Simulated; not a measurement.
The cell of AgSbTe$_{2}$ in space group P4/mmm. The cell is taken from a calculation's input that goes back to an entry of the Crystallography Open Database (an earlier step may have relaxed or displaced it).

Space group P4/mmm (No. 123). a = 4.257 Å, b = 4.257 Å, c = 6.241 Å, α = 90.00°, β = 90.00°, γ = 90.00°
| atom | site | symmetry | x | y | z |
| --- | --- | --- | --- | --- | --- |
| Ag | 1c | 4/mmm | 0.5000 | 0.5000 | 0.0000 |
| Sb | 1b | 4/mmm | 0.0000 | 0.0000 | 0.5000 |
| Te | 1a | 4/mmm | 0.0000 | 0.0000 | 0.0000 |
| Te | 1d | 4/mmm | 0.5000 | 0.5000 | 0.5000 |

At each point the valence sum V of an Ag+ ion is computed from the anions within 5 Å (s = exp((R0 − d)/b), R0 fitted to published crystal structures with b = 0.37 Å; R0: Ag+–Te 2.313 Å). Points too close to the other cations are excluded (2.2 Å from Sb). The other Ag+ ions are ignored. This is an empirical screen for pathways, not an energy calculation.

### Along which directions could Ag+ move by this screen (counting the regions that come within 0.6 Å of a Ag site)?

No path opens below 0.7 v.u. These are grid estimates, good to about 0.1 v.u.

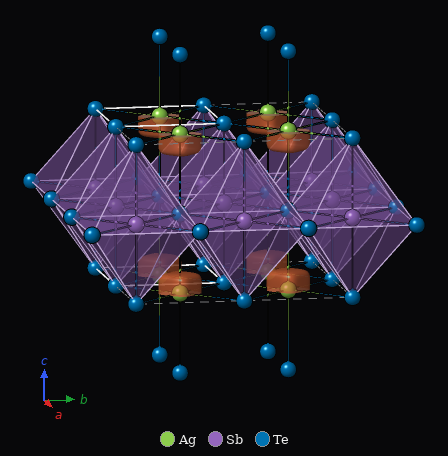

Bond-valence mismatch map for Ag+ in AgSbTe₂ (P4/mmm): the orange surface encloses the points where |V − 1| < 0.5 v.u. (2×2×1 cells, view slightly off an axis). Pale faces close the region where the drawn box cuts it.

### What is the valence sum at the Ag sites themselves?

0.83 v.u., against the formal 1.

Cost: the r2SCAN single point behind this (4 atoms in its input) needed 4.2 s on 4 threads of Arm Neoverse V1. Launch command: `dft run input.yaml --threads 4 --pin off --max-ram 3686MiB --backend cpu --events-out ev --progress --plain --runs-dir out`. The host was shared, and the program was a development build.
